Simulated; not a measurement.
**Run report: SrLaCuO4, single-point calculation**

SrLaCuO4 (7 atoms in the cell), computed with DFT PBE, scalar-relativistic, plane waves, PAW, spin-polarised.

The structure derives from a Materials Project entry. Figures and captions count atoms from 1; the log counts them from 0 in places.

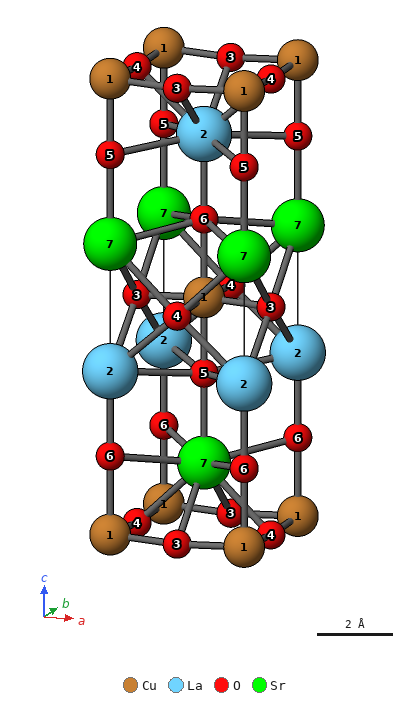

Fig. 1: The input geometry (ball-and-stick view of the cell 2 times as large as that of the calculation, set on its symmetry axes, seen slightly off an axis; atoms are numbered from 1 in the order of the input). An atom can appear more than once, as a periodic image.

The input
```yaml
crystal:
  lattice:
    - [-1.94134116, 1.94134116, 6.30434391]
    - [1.94134116, -1.94134116, 6.30434391]
    - [1.94134116, 1.94134116, -6.30434391]
  atoms:
    - { symbol: Cu, position: [0.001915, 0.001915, 0.0], spin: 2.0 }
    - { symbol: La, position: [0.360233, 0.360233, 0.0] }
    - { symbol: O, position: [0.994443, 0.494443, 0.5] }
    - { symbol: O, position: [0.494443, 0.994443, 0.5] }
    - { symbol: O, position: [0.835497, 0.835497, 0.0] }
    - { symbol: O, position: [0.173851, 0.173851, 0.0] }
    - { symbol: Sr, position: [0.639618, 0.639618, 0.0] }
basis:
  ecutwfc: 420
kpoints:
  mp_grid: { grid: [6, 6, 6] }
hamiltonian:
  xc: pbe
scf:
  occupations: { method: gaussian, width: 0.1 }
  lower_state_search: "off"
output:
  forces: true
  stress: true
  eigenvalues: true
  populations: true
magnetization:
  spin_polarized: true
```

Hardware: 8 threads of Arm Neoverse V1, 24 GiB of memory available, shared host.

Launched with:
```bash
dft run input.yaml --threads 8 --pin off --max-ram 14336MiB --backend cpu --events-out ev --progress --plain --runs-dir out
```

What the program printed
```
basis.fft_grid_basis auto: the FFT boxes are laid along the combinations [[1, 0, 1], [0, 1, 1], [0, 0, 1]] of the cell's own vectors, 3.883, 3.883 and 6.876 Å long. The dense box has 27×27×48 points. Along the cell's own vectors, as sized, it would have 48×48×48, 3.16 times as many. Of the 8 symmetry operations that the crystal satisfies within crystal.symmetry.tolerance (time reversal apart; of a slab, those that keep its plane) the dense box along the cell's own vectors carries 8, and the one as laid loses 6 of those. basis.fft_grid_basis: typed keeps the cell's own vectors: state it where this run's energies or levels are differenced outside the engine with another run's, or held beside a run that keeps those vectors.
La: projections on atomic orbitals take those of the free atom [Kr 4d10] 4f0 5s2 5p6 5d1 6s2, of charge +0.00 (hamiltonian.pseudopotentials.projection_atoms); the dataset's partial waves leave at most 1.9e-5 of an orbital's norm unspanned inside its sphere
Engine: dft, aarch64-unknown-linux-gnu
Pseudopotentials: kind: paw
Pseudopotential: Cu, paw, valence charge 19, recommended cutoff 420 eV (normal), Cu.paw
Pseudopotential: La, paw, valence charge 11, recommended cutoff 420 eV (normal), La.paw
Pseudopotential: O, paw, valence charge 6, recommended cutoff 420 eV (normal), O.paw
Pseudopotential: Sr, paw, valence charge 10, recommended cutoff 420 eV (normal), Sr.paw
Functional definition: PBE
  parameter kappa = 0.804
  parameter beta = 0.06672455060314922
  exchange = pbe_x(kappa = kappa, mu = beta*pi^2/3)
  correlation = pbe_c(beta = beta)
Crystal: 7 atoms, lattice volume = 95.039 Å³
Basis set: ecut = 420 eV, 1905 PW (Γ), FFT grids on a1+a3, a2+a3, a3, exchange–correlation on 54×54×96 points (8 copies of the dense FFT grid, shifted against one another)
Bands: 40, of which v1, the nominal top of the filled ones, is band 32 counted from 1 (31 counted from 0)
Symmetry: 8 space group operations
Space group: I4mm (ITA 107), of the structure as read, at distance tolerance 4.6e-5 Å
Magnetic group: BNS 107.227 (UNI 887), of the structure as read, at distance tolerance 4.6e-5 Å
k-points: 30 of 216 (time reversal used)
Non-local potential: Cu, projectors of the file, l = 0: 3, l = 1: 2, l = 2: 3, l = 3: 1
Non-local potential: La, projectors of the file, l = 0: 3, l = 1: 2, l = 2: 2, l = 3: 3
Non-local potential: O, projectors of the file, l = 0: 2, l = 1: 2, l = 2: 1
Non-local potential: Sr, projectors of the file, l = 0: 3, l = 1: 2, l = 2: 2
PAW form: soft (Blöchl's): semilocal exchange-correlation on the pseudo side does not see the compensation charge
PAW one-centre angular grid: Cu, 590 points (default); XC on 64 Gauss nodes
PAW one-centre angular grid: La, 590 points (default); XC on 64 Gauss nodes
PAW one-centre angular grid: O, 110 points (default); XC on 64 Gauss nodes
PAW one-centre angular grid: Sr, 110 points (default); XC on 64 Gauss nodes
Initial density: superposition of atomic densities (chi_scale 0.1, normalization cell, long waves kept (reshape's long-wave potential 0.09 eV rms))
Starting moments: Σ|m| = 2 μB on 1 of 7 sites
Initial wavefunctions: pseudopotential atomic-orbital guess
Functional: x = pbe(κ = 0.804, μ = 0.2195149727645171), c = pbe(β = 0.06672455060314922)
SCF iter   1: F=—  HF=-18698.636129 eV  |F-HF|=—  |Δ(HF+E_count)|=         —  Δρ=1.91e-1 (↑1.45e-1 ↓1.91e-1)  dr2=1.30e2  dr2_m=5.07e-1  M=2.164 μB ∫|m|=2.685 μB  β_m=1.00  ethr=3.10e-3  ⟨swp⟩=7.1  Hψ=10002  notcnv=0
preconditioner: auto → Kerker (q_TF=auto, 2.554 Å⁻¹)  [metal: Δε(μ)=0.004 eV  Ē_g=9.787 eV  σ=0.100 eV  W_gap=0.02  n_scr=32 (ndim 8)  ℏωp=27.5 eV  f_vac=0.000  D(μ)=12.23/eV (n_scr^D=172)]
spin=Collinear: Kerker preconditioning applied to the charge; magnetization (m = ρ↑ − ρ↓) channel mixes plain (no charge-response kernel on spin).
SCF iter   2: F=—  HF=-18699.644352 eV  |F-HF|=—  |Δ(HF+E_count)|=    1.01e0  Δρ=2.01e-1 (↑4.52e-2 ↓2.01e-1)  dr2=1.80e1  dr2_m=1.10e1  M=0.477 μB ∫|m|=0.521 μB  β_m=0.30  ethr=3.10e-3  ⟨swp⟩=5.7  Hψ=7400  notcnv=0
SCF iter   3: F=—  HF=-18695.053359 eV  |F-HF|=—  |Δ(HF+E_count)|=    4.59e0  Δρ=6.37e-2 (↑5.52e-2 ↓6.37e-2)  dr2=1.91e0  dr2_m=2.70e0  M=0.805 μB ∫|m|=0.854 μB  β_m=0.30  ethr=3.10e-3  ⟨swp⟩=3.5  Hψ=6080  notcnv=0  defer=143
SCF iter   4: F=—  HF=-18694.933920 eV  |F-HF|=—  |Δ(HF+E_count)|=   1.19e-1  Δρ=4.59e-2 (↑4.59e-2 ↓4.51e-2)  dr2=1.33e0  dr2_m=1.59e0  M=0.715 μB ∫|m|=0.764 μB  β_m=0.30  ethr=2.98e-3  ⟨swp⟩=3.3  Hψ=3382  notcnv=0  defer=136
SCF iter   5: F=—  HF=-18694.680530 eV  |F-HF|=—  |Δ(HF+E_count)|=   2.53e-1  Δρ=3.95e-2 (↑3.82e-2 ↓3.95e-2)  dr2=1.91e-1  dr2_m=1.27e0  M=0.536 μB ∫|m|=0.590 μB  β_m=0.30  ethr=2.08e-3  ⟨swp⟩=5.5  Hψ=6805  notcnv=0  defer=139
SCF iter   6: F=—  HF=-18694.724035 eV  |F-HF|=—  |Δ(HF+E_count)|=   4.35e-2  Δρ=3.54e-2 (↑2.86e-2 ↓3.54e-2)  dr2=8.39e-2  dr2_m=8.80e-1  M=0.412 μB ∫|m|=0.470 μB  β_m=0.30  ethr=2.99e-4  ⟨swp⟩=4.1  Hψ=4051  notcnv=0  defer=139
SCF iter   7: F=—  HF=-18694.764615 eV  |F-HF|=—  |Δ(HF+E_count)|=   4.06e-2  Δρ=2.73e-2 (↑2.41e-2 ↓2.73e-2)  dr2=2.99e-2  dr2_m=5.73e-1  M=0.324 μB ∫|m|=0.384 μB  β_m=0.30  ethr=1.31e-4  ⟨swp⟩=3.9  Hψ=4291  notcnv=0  defer=133
SCF iter   8: F=—  HF=-18694.785872 eV  |F-HF|=—  |Δ(HF+E_count)|=   2.13e-2  Δρ=2.12e-2 (↑2.12e-2 ↓2.07e-2)  dr2=6.98e-3  dr2_m=3.81e-1  M=0.248 μB ∫|m|=0.309 μB  β_m=0.30  ethr=4.67e-5  ⟨swp⟩=3.2  Hψ=4135  notcnv=0  defer=135
Mixer restart at iter 8: flushing history
spin-set hold released at iteration 8 (site moments contracting): the magnetisation degrees of freedom join the quasi-Newton model from the next iteration; the mixer history was flushed
SCF iter   9: F=—  HF=-18694.808231 eV  |F-HF|=—  |Δ(HF+E_count)|=   2.24e-2  Δρ=1.77e-2 (↑1.77e-2 ↓1.61e-2)  dr2=5.20e-3  dr2_m=2.48e-1  M=0.194 μB ∫|m|=0.254 μB  β_m=0.52  ethr=1.09e-5  ⟨swp⟩=2.1  Hψ=3157  notcnv=0  defer=134
SCF iter  10: F=—  HF=-18694.860686 eV  |F-HF|=—  |Δ(HF+E_count)|=   5.25e-2  Δρ=7.32e-3 (↑1.83e-3 ↓7.32e-3)  dr2=3.89e-2  dr2_m=1.11e-2  M=0.035 μB ∫|m|=0.075 μB  β_m=0.49  ethr=8.12e-6  ⟨swp⟩=2.4  Hψ=4661  notcnv=0  defer=132
SCF iter  11: F=—  HF=-18694.855297 eV  |F-HF|=—  |Δ(HF+E_count)|=   5.39e-3  Δρ=1.93e-3 (↑9.12e-4 ↓1.93e-3)  dr2=2.40e-3  dr2_m=1.39e-3  M=0.013 μB ∫|m|=0.043 μB  β_m=0.60  ethr=8.12e-6  ⟨swp⟩=2.2  Hψ=4870  notcnv=0  defer=122
SCF iter  12: F=—  HF=-18694.856014 eV  |F-HF|=—  |Δ(HF+E_count)|=   7.17e-4  Δρ=9.02e-4 (↑9.02e-4 ↓6.34e-4)  dr2=6.13e-4  dr2_m=4.39e-4  M=0.009 μB ∫|m|=0.030 μB  β_m=0.80  ethr=3.75e-6  ⟨swp⟩=2.0  Hψ=3614  notcnv=0  defer=119
SCF iter  13: F=—  HF=-18694.856629 eV  |F-HF|=—  |Δ(HF+E_count)|=   6.16e-4  Δρ=7.93e-4 (↑3.66e-4 ↓7.93e-4)  dr2=8.65e-4  dr2_m=9.52e-5  M=0.004 μB ∫|m|=0.013 μB  β_m=0.76  ethr=9.58e-7  ⟨swp⟩=2.1  Hψ=3925  notcnv=0  defer=114
SCF iter  14: F=—  HF=-18694.856576 eV  |F-HF|=—  |Δ(HF+E_count)|=   5.39e-5  Δρ=1.99e-4 (↑1.99e-4 ↓1.24e-4)  dr2=1.11e-4  dr2_m=5.13e-6  M=0.000 μB ∫|m|=0.003 μB  β_m=0.75  ethr=9.58e-7  ⟨swp⟩=2.0  Hψ=3519  notcnv=0  defer=114
SCF iter  15: F=—  HF=-18694.856565 eV  |F-HF|=—  |Δ(HF+E_count)|=   1.02e-5  Δρ=7.44e-5 (↑7.09e-5 ↓7.44e-5)  dr2=2.42e-5  dr2_m=7.26e-7  M=0.000 μB ∫|m|=0.001 μB  β_m=0.88  ethr=1.74e-7  ⟨swp⟩=2.0  Hψ=3204  notcnv=0  defer=114
SCF iter  16: F=—  HF=-18694.856527 eV  |F-HF|=—  |Δ(HF+E_count)|=   3.85e-5  Δρ=9.07e-5 (↑7.37e-5 ↓9.07e-5)  dr2=2.93e-5  dr2_m=1.36e-7  M=-0.000 μB ∫|m|=0.000 μB  β_m=0.88  ethr=3.79e-8  ⟨swp⟩=2.0  Hψ=3752  notcnv=0  defer=114
SCF iter  17: F=—  HF=-18694.856523 eV  |F-HF|=—  |Δ(HF+E_count)|=   4.32e-6  Δρ=4.09e-5 (↑4.09e-5 ↓3.82e-5)  dr2=4.25e-6  dr2_m=4.51e-7  M=-0.000 μB ∫|m|=0.001 μB  β_m=0.75  ethr=3.79e-8  ⟨swp⟩=2.0  Hψ=3008  notcnv=0  defer=114
SCF iter  18: F=—  HF=-18694.856522 eV  |F-HF|=—  |Δ(HF+E_count)|=   1.37e-7  Δρ=3.38e-5 (↑2.90e-5 ↓3.38e-5)  dr2=3.90e-6  dr2_m=3.31e-8  M=-0.000 μB ∫|m|=0.000 μB  β_m=0.67  ethr=6.64e-9  ⟨swp⟩=2.0  Hψ=3847  notcnv=0  defer=114
SCF iter  19: F=—  HF=-18694.856522 eV  |F-HF|=—  |Δ(HF+E_count)|=   3.56e-7  Δρ=2.01e-5 (↑1.71e-5 ↓2.01e-5)  dr2=1.45e-6  dr2_m=1.83e-8  M=-0.000 μB ∫|m|=0.000 μB  β_m=0.84  ethr=6.09e-9  ⟨swp⟩=1.1  Hψ=2292  notcnv=0  defer=114
SCF iter  20: F=—  HF=-18694.856522 eV  |F-HF|=—  |Δ(HF+E_count)|=   2.25e-7  Δρ=5.49e-6 (↑5.49e-6 ↓4.61e-6)  dr2=1.44e-7  dr2_m=7.37e-9  M=-0.000 μB ∫|m|=0.000 μB  β_m=0.89  ethr=2.26e-9  ⟨swp⟩=2.0  Hψ=3072  notcnv=0  defer=114
iter 21 did not close the SCF: its close was put off for a magnetic moment that had not settled (scf_convergence_deferred on its scf_iter line)
SCF iter  21: F=-18694.856522 eV  HF=-18694.856522 eV  |F-HF|=2.53e-8  |Δ(HF+E_count)|=   2.25e-8  Δρ=3.38e-6 (↑3.08e-6 ↓3.38e-6)  dr2=2.68e-8  dr2_m=4.72e-10  M=-0.000 μB ∫|m|=0.000 μB  β_m=0.82  ethr=1.56e-10  ⟨swp⟩=12.0  Hψ=11528  notcnv=0
iter 22 did not close the SCF: its close was put off for a magnetic moment that had not settled (scf_convergence_deferred on its scf_iter line)
SCF iter  22: F=-18694.856522 eV  HF=-18694.856522 eV  |F-HF|=6.70e-9  |Δ(HF+E_count)|=   3.18e-9  Δρ=1.57e-6 (↑1.57e-6 ↓1.30e-6)  dr2=7.34e-9  dr2_m=1.30e-10  M=-0.000 μB ∫|m|=0.000 μB  β_m=0.82  ethr=4.19e-11  ⟨swp⟩=2.0  Hψ=6772  notcnv=0
SCF iter  23: F=-18694.856522 eV  HF=-18694.856522 eV  |F-HF|=1.48e-9  |Δ(HF+E_count)|=  5.82e-10  Δρ=6.39e-7 (↑5.41e-7 ↓6.39e-7)  dr2=1.37e-9  dr2_m=8.27e-12  M=-0.000 μB ∫|m|=0.000 μB  ethr=1.15e-11  ⟨swp⟩=1.4  Hψ=5273  notcnv=0
WARN: the starting moments were not kept: the SCF closed with an absolute magnetisation of 2.5e-6 μB, where they sum to 2 μB in size (1 site). That is at most 0.1 of that sum. Measured as dr2_m measures the in/out step, that magnetisation stands 2.7e-12 eV from none, at or under the dr2_threshold of 1.0e-7 eV: it is no larger than a step whose dr2_m would equal this threshold. The system may hold no moment; this SCF shows only that its start led to no more than that. To try another start: raise the starting moments (crystal.atoms[].spin, magnetization.per_species, magnetization.initial_magnetization, or on a non-collinear deck that types none of these the spinor_matrix: blocks that start its atoms; where the total moment is fixed, keep their sum and leave initial_magnetization as it is; typed ones take the place of any that the run laid by itself, positive ones on a crystal's lanthanoids without a Hubbard term where scf.initial_density.shell_occupations: [] is typed) or, if the notice of its spin-set hold's release reads "site moments contracting" or "site moments show no strong build", lengthen the hold (scf.mixing.spin_hold: { on: { confirm: 4 } }). Each may lead to a state that holds a moment. A second SCF, from the converged charge density, with the starting moments and any scf.initial_density.shell_occupations laid on it anew, would have followed, and was not run: the deck does not ask for one (magnetization.retry_lost_moments is false, the default). To let it run, set magnetization.retry_lost_moments: true and run the deck again, where that key's refused combinations let it; where memory then withholds it, that run's warning says so.
SCF 1 converged in 23 iterations: F = -18694.856522 eV  dr2 = 1.37e-9
  greatest PAW one-centre occupation: 1.000 electrons in one spin orbital (limit 2), on the Cu atom at site 0 (counted from 0), in its partial waves of l = 0
```

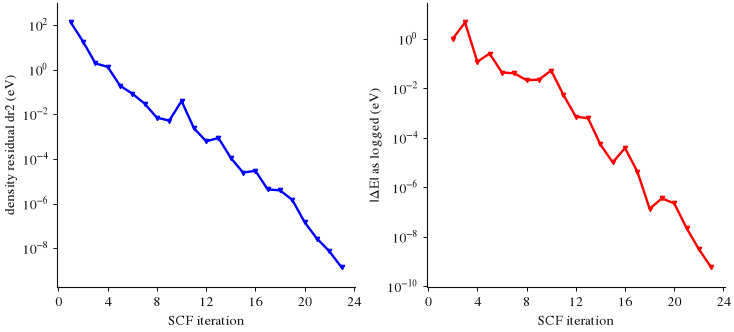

Fig. 2: Convergence of the self-consistent field: density residual dr2 and size of the energy change against the SCF iteration. The residual comes down, with one marked jump up, by a factor of about 7, at step 10.

```
SCF converged after 23 iterations
Magnetization: -0.0000 μB (32.0000 up, 32.0000 down)
Absolute magnetization: 0.0000 μB (∫|ρ↑−ρ↓|, with the PAW one-centre terms)
Spin contamination: 0.0000 ħ² per cell (⟨S²⟩ above its minimum at these occupations)
Per-site moments (μB) at R_I (Å): [(-3.467165985067356e-7, 0.8017456607276651), (8.447781407656018e-8, 0.9693883869727365), (-1.4532562638900026e-8, 0.8017456607276651), (-1.4532562948419874e-8, 0.8017456607276651), (-9.457614251818467e-7, 0.8655539514718634), (-1.327866051486682e-7, 0.8942535314705521), (1.8924198183593946e-8, 1.0187830791161845)]
Free energy (F): -18694.856522 eV
Harris-Foulkes:  -18694.856522 eV  (|F-HF|=1.48e-9)
Internal energy: -18694.854450 eV  (E = F + TS)
E sigma→0 (E₀):  -18694.855486 eV
Entropy (-TS):   -0.002071 eV (-0.296 meV/atom)
Fermi energy:    10.561824 eV
--- Per-component energies (eV) ---
  E_band       = -498.875537
  E_kinetic    = 1432.674863
  E_local      = -8442.890054  (includes V_loc(G=0)·N_el)
  E_nonlocal   = 872.895214
  E_hartree    = 3562.214534
  E_xc         = -699.702233
  E_vxc        = -804.904865  (∫ρ·V_xc dr)
  E_paw        = -10396.517897  (= ΣΔE_a)
  E_vpaw       = -681.093244  (= ΣTr[D̂ρ^β])
  E_aug_tail   = 0.009898  (compensation charges beyond the density's cutoff)
  E_ewald      = -5023.538775
  E_smearing   = -0.002071  (= −TS)
  E_closure    = 0.000000  (closes the sum)
  Σ components = -18694.856522   (vs F -18694.856522, Δ=0.00e0)
--- Forces (eV/Å), atoms counted from 1 ---
  atom   1  Cu    -0.00000000     0.00000000    -0.04617069
  atom   2  La    -0.00000000     0.00000000     0.08170161
  atom   3  O      0.00000000    -0.00000000     0.00051420
  atom   4  O      0.00000000     0.00000000     0.00051420
  atom   5  O     -0.00000000     0.00000000     0.09086327
  atom   6  O     -0.00000000    -0.00000000    -0.09346815
  atom   7  Sr     0.00000000    -0.00000000    -0.03394078
  max |Σ_I F_I| component: 1.36e-5 eV/Å
--- Stress (GPa, compression-positive) ---
       -1.006198      -0.000000       0.000000
       -0.000000      -1.006198       0.000000
        0.000000      -0.000000      -2.170553
  P = ⅓ Tr σ = -1.3943 GPa (-13.943 kbar)
--- Band table (eV; the first three rows and the last of 60) ---
  k-point 0 ↑: bands = ["-102.4997", "-59.8978", "-59.8978", "-59.7464", "-22.4713", "-20.3002", "-7.9701", "-6.3951", "-6.3457", "-6.0494", "-4.4418", "-4.4418", "-4.0535", "-3.8534", "-3.8534", "-2.8717", "6.1071", "6.1071", "6.5011", "6.8446", "7.4814", "7.4814", "7.5225", "7.7410", "8.4835", "8.6568", "8.6568", "9.1899", "9.1899", "9.4505", "9.4799", "9.4799", "9.5892", "13.6139", "14.3756", "14.5959", "14.7862", "14.7954", "14.7954", "14.8460"]
  k-point 1 ↑: bands = ["-102.4997", "-59.8978", "-59.8978", "-59.7464", "-22.4600", "-20.2705", "-7.7931", "-6.5901", "-6.5700", "-6.2464", "-4.4826", "-4.2793", "-4.0717", "-3.8039", "-3.5460", "-2.9658", "5.3999", "5.8121", "6.2708", "6.7024", "6.9866", "7.0386", "7.7119", "8.1797", "8.4843", "8.5782", "8.8202", "8.9655", "9.0604", "9.1030", "9.6844", "10.0518", "10.2103", "13.9266", "14.5312", "14.5936", "14.6705", "14.7497", "14.7570", "14.8024"]
  k-point 2 ↑: bands = ["-102.4997", "-59.8978", "-59.8978", "-59.7464", "-22.4383", "-20.2130", "-7.4312", "-6.9917", "-6.5011", "-6.3047", "-4.6423", "-4.3692", "-4.1794", "-3.7100", "-3.6577", "-3.1593", "4.3510", "5.2901", "5.8502", "6.3925", "6.7190", "6.7812", "7.9367", "8.3094", "8.5882", "8.9532", "9.0105", "9.1324", "9.2098", "9.3877", "9.6776", "10.6740", "11.6641", "14.3590", "14.5007", "14.5185", "14.6501", "14.6868", "14.7595", "14.7915"]
  k-point 29 ↓: bands = ["-102.4997", "-59.8977", "-59.8977", "-59.7464", "-22.4701", "-20.3027", "-8.0443", "-6.3596", "-6.3458", "-5.7903", "-4.4649", "-4.4649", "-4.1651", "-3.8246", "-3.8246", "-3.0836", "6.1239", "6.1239", "6.6544", "7.2190", "7.4783", "7.4783", "7.5227", "7.7738", "8.3443", "8.3443", "8.4973", "8.7938", "9.4368", "9.4368", "9.5115", "9.5115", "9.8299", "13.2055", "14.3710", "14.5919", "14.7746", "14.7746", "14.8464", "14.8464"]
--- Löwdin populations: 7 sites ---
  site symbol       q [e]    m [muB]
     0     Cu     17.7197    -0.0000
     1     La     10.1994     0.0000
     2      O      6.8337     0.0000
     3      O      6.8337     0.0000
     4      O      6.7894    -0.0000
     5      O      6.9180    -0.0000
     6     Sr      8.2632     0.0000
  spilling = 0.006920 (of n_electrons = 64.000000)
```

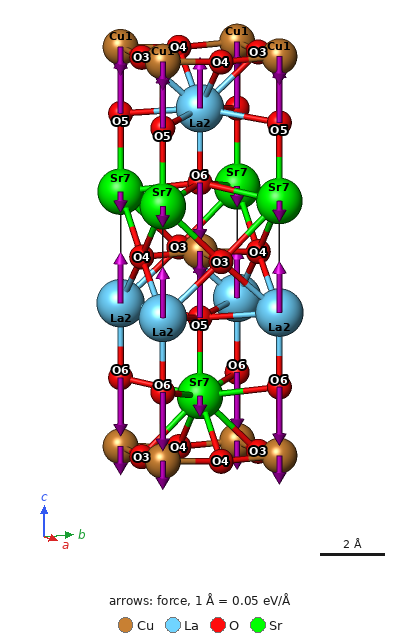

Fig. 3: Forces on the atoms as pink arrows (ball-and-stick view of the cell 2 times as large as that of the calculation, set on its symmetry axes, seen slightly off an axis; atoms are numbered from 1 in the order of the input). The largest act on O5, O6 (0.09 eV/Å); La2 (0.08 eV/Å); Cu1 (0.05 eV/Å); Sr7 (0.03 eV/Å). The geometry is not a stationary point of this energy.

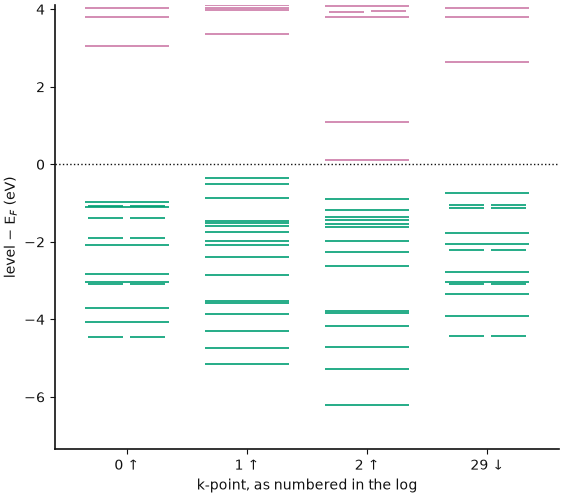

Fig. 4: Kohn–Sham levels near the Fermi level (dotted) at the few k-points that the log prints; levels within 0.02 eV of each other stand side by side. The system is metallic on the full mesh.

Summary

- outcome: converged
- space group (tolerance 0.01 Å): I4mm (107)
- electrons treated: 64
- free energy: −18694.8565 eV
- Fermi energy: 10.562 eV
- gap on the k-point mesh: none (metallic)
- net moment of the cell: 0.00 μB
- integrated absolute moment: 0.00 μB
- pressure: −1.39 GPa
- largest force (length of the vector): 0.093 eV/Å
- wall time: 8.8 s (CPU time 66 s)
- peak memory: 0.62 GiB

Remarks

The electronic state found may not be the lowest one. The program warns: some starting moments were not kept.
